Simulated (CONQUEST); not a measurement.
**Energy of Re along an even scaling of the cell**

System: Re (Fm-3m, 2 atoms in the cell).
Method: Kohn-Sham DFT of a periodic cell, RPBE, PseudoDojo NC PBE, no spin polarisation (CONQUEST 1.3).

The 7 runs differ only in the geometry, by an even scaling of the cell at fixed fractional positions. The structure derives from an entry of the Crystallography Open Database.

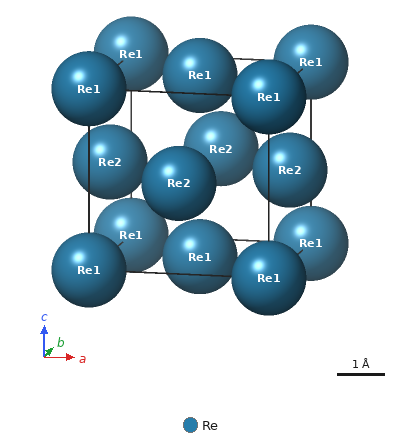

Figure 1. The structure of run 4 (spheres-only view of the cell 2 times as large as that of the calculation, set on its symmetry axes, seen slightly off an axis; atoms are numbered from 1 in the order of the input).

## Input of run 4
```
IO.Title Re
IO.Coordinates coords.dat
IO.FractionalAtomicCoords T
IO.Iprint 2
IO.Iprint_init 1
General.NumberOfSpecies 1
General.PseudopotentialType hamann
General.FunctionalType 103
General.DifferentFunctional T
AtomMove.TypeOfRun static
AtomMove.FullStress T
Grid.PointsAlongX 24
Grid.PointsAlongY 24
Grid.PointsAlongZ 32
DM.SolutionMethod diagon
Diag.MPMesh T
Diag.GammaCentred T
Diag.MPMeshX 7
Diag.MPMeshY 7
Diag.MPMeshZ 5
Diag.kT 0.00183747
minE.SCTolerance 1e-6
Diag.SmearingType 1
Diag.MPOrder 1
SC.MaxIters 100
IO.AtomChargeOutput T
%block ChemicalSpeciesLabel
1 186.210 Re
%endblock
```

Command:
```bash
Conquest
```

Lattice vectors (Å) and fractional positions of run 4:
```
   2.793072    0.000000    0.000000
   0.000000    2.793072    0.000000
   0.000000    0.000000    3.950000
Re  0.000000  0.000000  0.000000
Re  0.500000  0.500000  0.500000
```

Run 5 has the same physical settings and fractional positions; its lattice vectors (Å) are:
```
   2.811569    0.000000    0.000000
   0.000000    2.811569    0.000000
   0.000000    0.000000    3.976160
```

## Results, with one run withheld

```tsv
run	volume per atom (Å³)	free energy per atom, from the lowest run given (meV)	pressure (GPa)
1	14.483	110.15	33.05
2	14.791	55.94	23.55
3	15.099	19.79	14.53
4	15.407	0.00	6.09
5	15.716	?	?
6	16.024	2.44	−6.09
7	16.332	19.60	−11.95
```

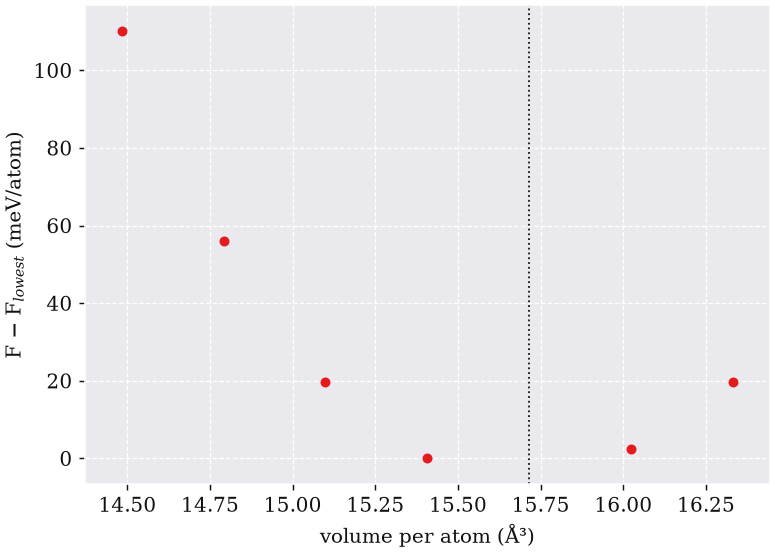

Figure 2. Free energy per atom of the runs given; the dotted line marks run 5.

Fit the runs given and predict run 5.

A cubic polynomial in V^(−2/3) (the Birch–Murnaghan form), fitted to the 6 runs given, misses them by at most 0.35 meV per atom. With x = V^(−2/3) − 0.16202 Å⁻², it reads F = 3.6117 + 7132.5 x + 1.5011e+06 x² + 1.0354e+07 x³ (meV per atom). At run 5 it gives −4.95 meV per atom, and the run itself gives −4.61. The slope of the fit gives a pressure −dF/dV of −0.62 GPa there, and the run prints −1.02 GPa. The two needn't agree exactly: the fit is approximate, and the printed stress carries an error of its own. The fit has its minimum at 15.686 Å³ per atom, where V d²F/dV² gives 330 GPa: the bulk modulus at this level, since symmetry fixes the shape and the positions.

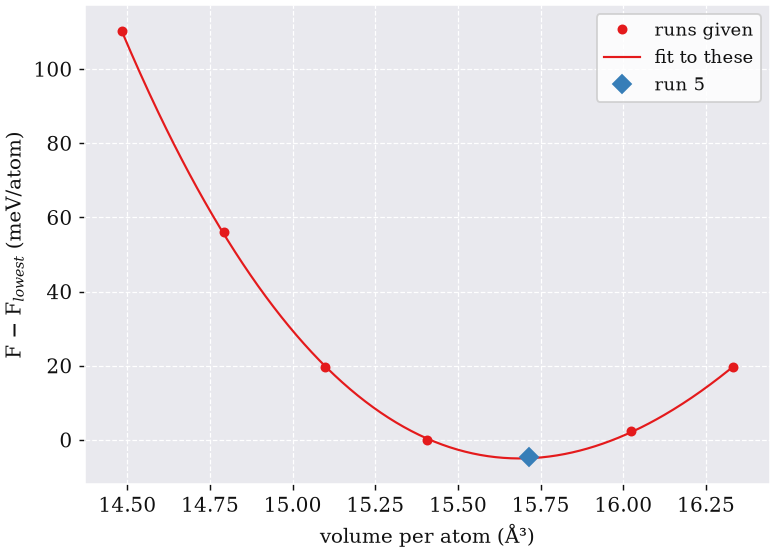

Figure 3. The fit and the withheld run.

## Some lines of the output (run 5)
```
[...]
          DFT Total Energy                 :      -173.582892374287837 Ha
          Free Energy (E-TS)               :      -173.584881309602309 Ha
          DFT Total Energy                 :      -173.584278823544821 Ha
          Free Energy (E-TS)               :      -173.584480265972473 Ha
          DFT Total Energy                 :      -173.584443223655029 Ha
          Free Energy (E-TS)               :      -173.584472897208258 Ha
          DFT Total Energy                 :      -173.584446884728266 Ha
          Free Energy (E-TS)               :      -173.584472848805120 Ha
          DFT Total Energy                 :      -173.584446837657111 Ha
          Free Energy (E-TS)               :      -173.584472573725066 Ha
          DFT Total Energy                 :      -173.584446538461464 Ha
      | Free Energy as E-TS      =      -173.584472573725066 Ha
      |* DFT total energy        =      -173.584446538461464 Ha
    force: Average pressure:     -1.01557176 GPa
```

Notes: Also noted for this run: read_and_write: Functional in input file differs to pseudopotential but proceeding: 103 101. Points of doubt noted for this run: potential of other functional; small atomic basis. Spin–orbit coupling is left out, which matters for Re. With a small basis of atomic orbitals these values can differ much from converged plane-wave results.

Cost: 7 timed runs behind this (RPBE equation of state) took 12 to 16 s of wall time each (median 15 s), on one thread of Intel Xeon 6975P-C (Granite Rapids). The hosts were shared, so the times are rough.
